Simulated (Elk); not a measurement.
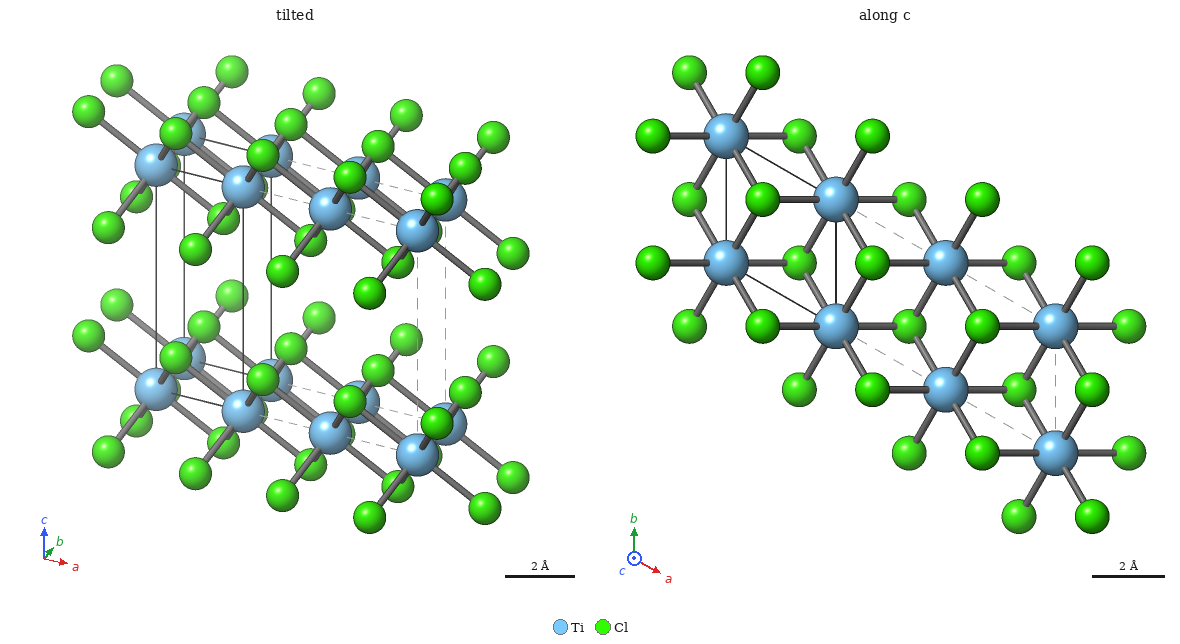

We look at a ball-and-stick model of the crystal slightly off an axis and along the c axis. The drawing covers 3×1×1 cells, and the solid lines enclose one conventional unit cell. Some neighbours outside the box are added. Cell: a = 3.527 Å, b = 3.527 Å, c = 6.824 Å, α = 90.00°, β = 90.00°, γ = 120.00°.

What is this?

- Formula: TiCl2.
- It is primitive hexagonal, space group P-3m1 (No. 164).
- Structure type: cadmium iodide (CdI₂, 1T) type.
- It has 3 atoms to the cell (1 Ti, 2 Cl).
- Ti is linked to six Cl in an octahedral arrangement at about 2.5 Å. Each Cl atom is coordinated by three Ti in a trigonal pyramidal arrangement at about 2.5 Å.
- The contacts within bonding distance build TiCl2 layers parallel to (001).

Starting structure: a structure listed in the Materials Project. Earlier steps of the study may have refined or changed the cell and positions. An electronic-structure calculation with Elk was run on it.

Timing: the Elk run behind this (3 atoms in its input) took 25 min on one thread (processor not recorded). Launch command: `OMP_NUM_THREADS=1 elk`.
